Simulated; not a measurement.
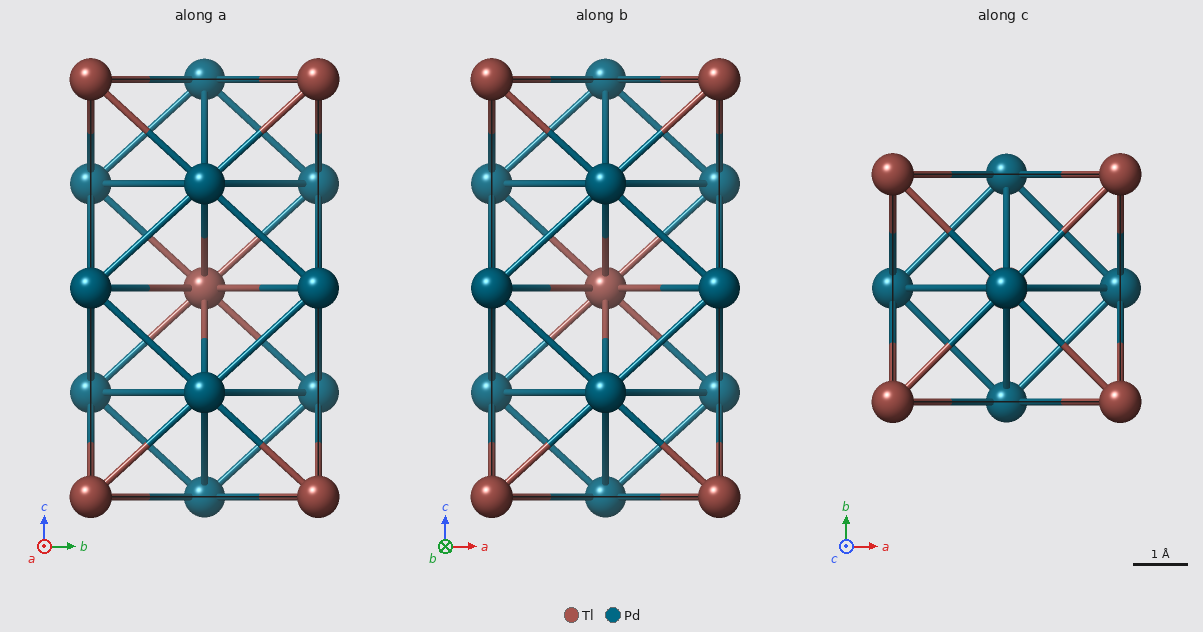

The image is a ball-and-stick drawing of a crystal, viewed along the a axis, along the b axis and along the c axis. The parallelepiped is the conventional unit cell.

The composition is TlPd₃.

What surrounds each Tl atom?

Twelve Pd in a cuboctahedral arrangement at about 2.9 to 3.0 Å.

What is the topology of the bonding, in broad terms?

The bonds build a three-dimensional framework.

The cell started as a structure as deposited in the Crystallography Open Database. The cell was then strained or its atoms displaced on purpose. It was the input of a calculation with the program.

Run time: the PBE single point behind this (4 atoms in its input) took 33 s of wall time on one thread (processor not recorded). The program was a development build.
